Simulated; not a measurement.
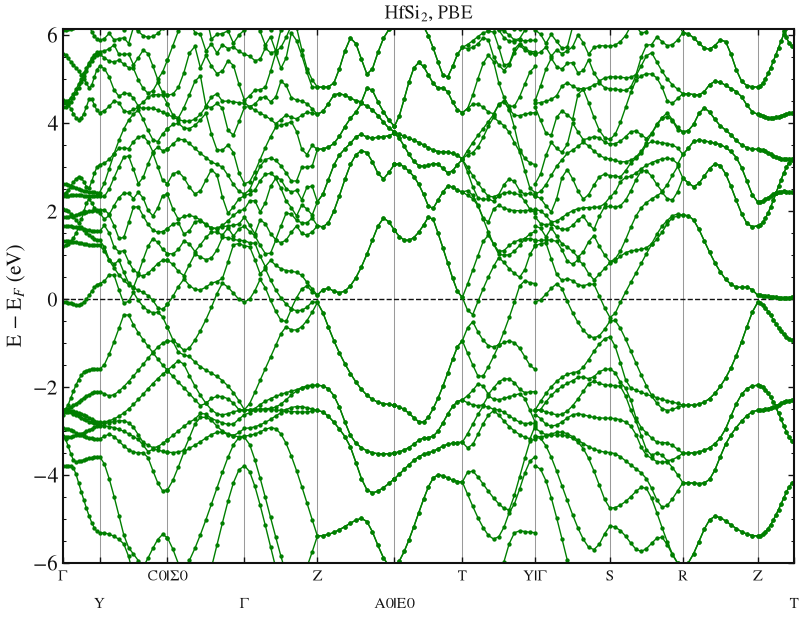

Band structure. Energies are counted from the Fermi level.

System: HfSi2, space group Cmcm, 6 atoms in the cell.

```xyz
6
Lattice="1.8413 -7.2960 0.0000 1.8413 7.2960 0.0000 0.0000 0.0000 3.6598" Properties=species:S:1:pos:R:3 pbc="T T T"
Hf    1.8413   -5.7571    2.7448
Hf    1.8413    5.7571    0.9149
Si    1.8413   -0.7921    2.7448
Si    1.8413    0.7921    0.9149
Si    1.8413    3.6439    2.7448
Si    1.8413   -3.6439    0.9149
```

Method: DFT PBE, scalar-relativistic, plane waves, PAW, no spin polarisation, 10×10×10 k mesh, Gaussian smearing of 0.1 eV.

### Does this material conduct, going by its bands?

A metal: bands cross the Fermi level along this path.

### By band count a gap could open at this filling. What closes it?

The last band that the electron count would fill rises to 0.55 eV above the Fermi level between Y and C0, leaving holes there, and the next band dips to 0.43 eV below it at S, holding electrons: an overlap of 0.98 eV.

### Which levels at S lie nearest to the Fermi level?

At S the nearest levels lie 0.43 eV below and 0.82 eV above the Fermi level.

Spin-orbit coupling is left out, which matters for Hf.

Run time: a run of the PBE single point behind this (6 atoms in its input) needed 2.9 min of wall time on one thread of Arm Neoverse V2, with a peak memory of 1.1 GiB. Command: `dft run input.yaml --threads 1 --pin off --max-ram 2560MiB --backend cpu --events-out ev --progress --plain --runs-dir out`. The host was shared with other jobs. The program was a development build.
